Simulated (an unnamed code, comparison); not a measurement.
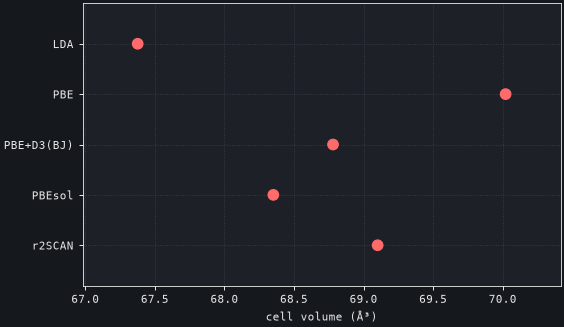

The plot gives the volume of the conventional cell of Re₂C (hexagonal anti-MoS2 type), space group P6_3/mmc (No. 194) by several levels of theory; the measured value is left out.

Computed with the unnamed code: density functional and related methods for the ideal system with static nuclei, beside a published experiment.

The measurement: single-crystal XRD under compression; single crystal in Ne pressure medium, up to about 50 GPa.

Settings: LDA: 420 eV, k mesh 15×15×4, own relaxed cell; PBE: 420 eV, k mesh 15×15×4, own relaxed cell; PBE+D3(BJ): 420 eV, k mesh 15×15×4, own relaxed cell; PBEsol: 420 eV, k mesh 15×15×4, own relaxed cell; r2SCAN: 500 eV, k mesh 15×15×4, own relaxed cell.

> Where does the measured value lie?

The measured value is 69.18 ± 0.04 Å³. Nearest: r2SCAN. From nearest to farthest: r2SCAN 69.10 (−0.1 %); PBE+D3(BJ) 68.78 (−0.6 %); PBEsol 68.35 (−1.2 %); PBE 70.02 (+1.2 %); LDA 67.38 (−2.6 %) (values in Å³). The measurement lies within the span of the levels: LDA falls short and PBE overshoots, the usual pattern of over- and underbinding.

Note: about the measurement: Zero-pressure volume is an equation-of-state fit parameter from P-V data up to 50 GPa; about the measurement and the calculation: same quantity for the same cell of two formula units; the measured value is the zero-pressure fit parameter, beside the static one; runs made as convergence tests (coarser mesh, lower cutoff, thinner slab) are left out here.

Notes kept with the whole set of runs made for this paper; some concern runs or levels that aren't shown here:
- Warning in the output of PBE, cutoff lowered to 240 eV probe on 9×9×2, PBE, cutoff lowered to 240 eV prerelax on 9×9×2, PBE, cutoff lowered to 240 eV relax on 15×15×4, PBE, cutoff lowered to 240 eV tightm on 15×15×4, PBE, cutoff lowered to 240 eV elastic on 15×15×4: Warning: basis.ecutwfc = 240 eV is below the records' recommended 420 eV, and the density's cutoff is lower with it unless basis.ecutrho_ratio is high enough to keep the records' density cutoff: compare with a run at a higher cutoff
- The PBE, cutoff lowered to 240 eV energy-volume fit is poor and is not used.
- Cells, moduli and phonons were computed without spin-orbit coupling.
- The crystal is metallic or has a gap under 0.25 eV in these runs, so it is treated with smearing and without the long-range dipole term; phonons and elastic constants depend on mesh and smearing, which were not converged separately.
- The levels marked 'coarse k mesh' or 'cutoff lowered' are unconverged on purpose, to show what the saving costs.
- The runs used are flagged as follows: the cutoff lies below the one recommended for the datasets (PBE, cutoff lowered to 240 eV probe on 9×9×2, PBE, cutoff lowered to 240 eV prerelax on 9×9×2, PBE, cutoff lowered to 240 eV relax on 15×15×4, PBE, cutoff lowered to 240 eV tightm on 15×15×4).
- The levels differ in their occupations: smearing of 0.15 eV for PBE, coarse k mesh, PBE, cutoff lowered to 240 eV, r2SCAN; smearing of 0.1 eV for LDA, PBE, PBE+D3(BJ), PBEsol, r2SCAN.

Run times: 16 of the runs behind this (unnamed code; inputs of 6 atoms) took 1.4 s to 23 min of wall time each (median 31 s), on 1 to 2 threads of various Arm Neoverse and Intel Xeon processors. For example: PBE single point (3 runs), 1.4 to 3.3 s each on 1 to 2 threads; PBE cell relaxation (6 runs), 11 s to 2.7 min each on 1 to 2 threads; PBEsol cell relaxation, 31 s on 2 threads; LDA cell relaxation, 41 s on 2 threads; PBE elastic-constant run (2 runs), 2.2 to 7.4 min each on one thread; r2SCAN elastic-constant run, 23 min on 2 threads. Launch command of the longest: `dft run input.yaml --threads 2 --pin off --max-ram 5120MiB --backend cpu --events-out ev --progress --plain --runs-dir out`. The times give a sense of scale, and aren't a controlled comparison. The hosts were shared, and the unnamed code was a development build.
